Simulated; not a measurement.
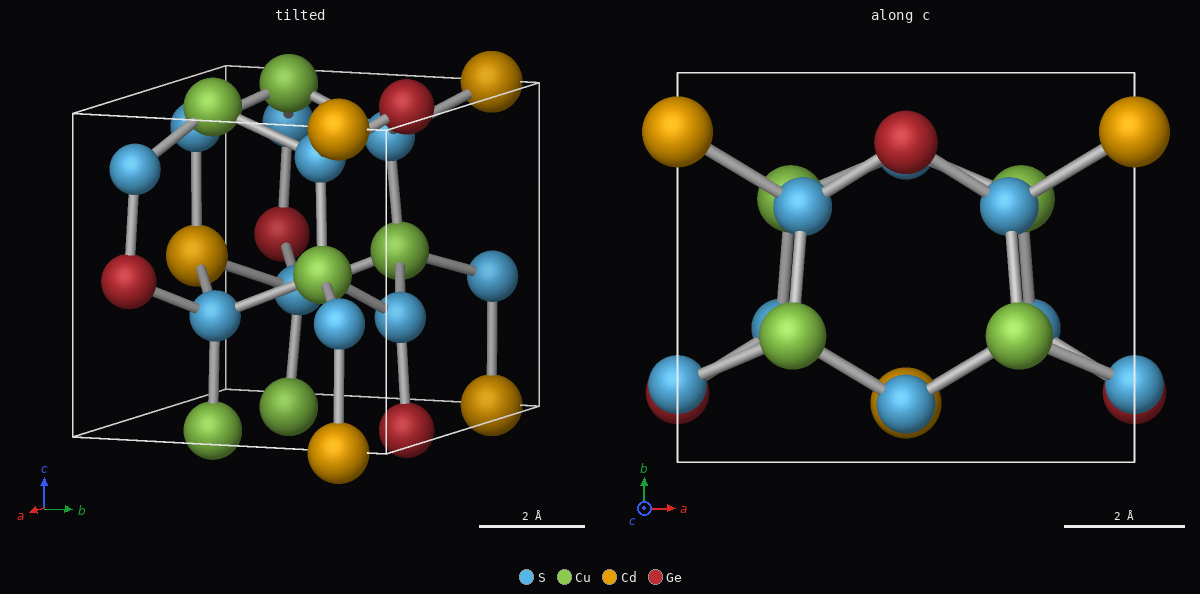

An orthographic ball-and-stick view of the structure, slightly off an axis and along the c axis. The edges of the conventional unit cell are marked.

The box has a = 7.65 Å, b = 6.52 Å, c = 6.26 Å, α = 90.00°, β = 90.00°, γ = 90.00°.

> Work out the formula from the picture.

CdCu2GeS4. The cell holds 2 Cd, 4 Cu, 2 Ge, 8 S, counting shared atoms by their share.

> Which space group does it belong to?

Pmn2_1 (No. 31).

> Which atoms are bonded to S?

Each S has two Cu, one Cd and one Ge in a distorted tetrahedral arrangement (about 2.3 Å to Cu, 2.5 to 2.6 Å to Cd, 2.2 Å to Ge).

About the cell: it is a structure as deposited in the Crystallography Open Database, scaled to 98.2 % of the listed volume, and it is unrelaxed. It was run through an electronic-structure code as a DFT input.

At this level of theory the cell isn't at rest (compressed, at 4 GPa and force components up to 1.0 eV/Å), so its distances can differ from those at equilibrium, the more so the softer the solid.

The run behind this (16 atoms in its input) took 5.1 min on one thread (processor not recorded). The program was a development build.
